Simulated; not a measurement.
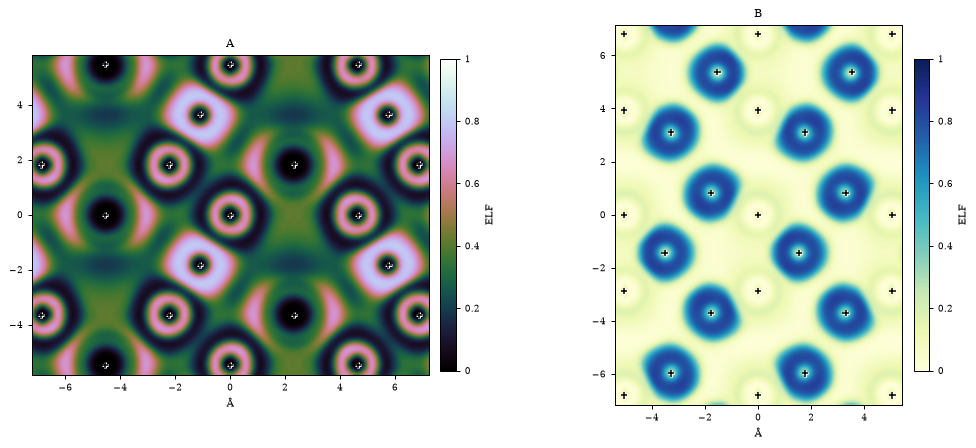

The ELF of 2 systems, each on a plane through atoms (crosses mark nuclei in the plane).

Level of theory: DFT r2SCAN, scalar-relativistic, plane waves, PAW.

System 1: Ti$_{2}$SnC, the (110) plane of the conventional cell. Space group P6₃/mmc; a structure from a database of computed crystals, not necessarily the ambient phase; computed without spin polarisation.

```
Ti Sn C
1.0
     3.16325    0.00000    0.00000
    -1.58163    2.73946    0.00000
     0.00000    0.00000   13.74482
Ti Sn C
4 2 2
Cartesian
  0.0000 1.8263 1.1104
  0.0000 1.8263 5.7620
  1.5816 0.9131 7.9829
  1.5816 0.9131 12.6344
  0.0000 1.8263 10.3086
  1.5816 0.9131 3.4362
  0.0000 0.0000 0.0000
  0.0000 0.0000 6.8724
```

System 2: Ga$_{2}$O$_{3}$, the (010) plane of the conventional cell. Space group R-3c; computed pressure about −9 GPa in this cell.

```
CELL_PARAMETERS angstrom
5.05756 0.00000 0.00000
-2.52878 4.37998 0.00000
0.00000 0.00000 13.62284
ATOMIC_POSITIONS crystal
Ga 0.66667 0.33333 0.18917
Ga 0.33333 0.66667 0.52251
Ga 0.00000 0.00000 0.85584
Ga 0.33333 0.66667 0.31083
Ga 0.00000 0.00000 0.64416
Ga 0.66667 0.33333 0.97749
Ga 0.00000 0.00000 0.14416
Ga 0.66667 0.33333 0.47749
Ga 0.33333 0.66667 0.81083
Ga 0.33333 0.66667 0.02251
Ga 0.00000 0.00000 0.35584
Ga 0.66667 0.33333 0.68917
O 0.96980 0.33333 0.08333
O 0.63646 0.66667 0.41667
O 0.30313 0.00000 0.75000
O 0.66667 0.63646 0.08333
O 0.33333 0.96980 0.41667
O 0.00000 0.30313 0.75000
O 0.36354 0.03020 0.08333
O 0.03020 0.36354 0.41667
O 0.69687 0.69687 0.75000
O 0.69687 0.00000 0.25000
O 0.36354 0.33333 0.58333
O 0.03020 0.66667 0.91667
O 0.00000 0.69687 0.25000
O 0.66667 0.03020 0.58333
O 0.33333 0.36354 0.91667
O 0.30313 0.30313 0.25000
O 0.96980 0.63646 0.58333
O 0.63646 0.96980 0.91667
```

Which map belongs to which system?

Panel A is system 1, Ti$_{2}$SnC: the plane holds Ti, Sn and C. Ti–C (2.14 Å): the ELF peaks at about 0.80 in the valence shell of C, 0.7 Å from its nucleus, and is about 0.25 at the midpoint. Panel B is system 2, Ga$_{2}$O$_{3}$: the plane holds Ga and O. Ga–O (1.95 Å): the ELF peaks at about 0.85 in the valence shell of O, 0.6 Å from its nucleus, and is about 0.35 at the midpoint.

Wall time of the runs: r2SCAN single point (10 atoms), 76 s on 4 threads of Arm Neoverse V2; r2SCAN cell relaxation (8 atoms), 4.5 min on 4 threads of AMD EPYC (Zen 3). Launch command: `dft run input.yaml --threads 4 --pin off --max-ram 10240MiB --backend cpu --events-out ev --progress --plain --runs-dir out`. Each time covers all that its run computed. The hosts were shared with other jobs. The program was a development build.
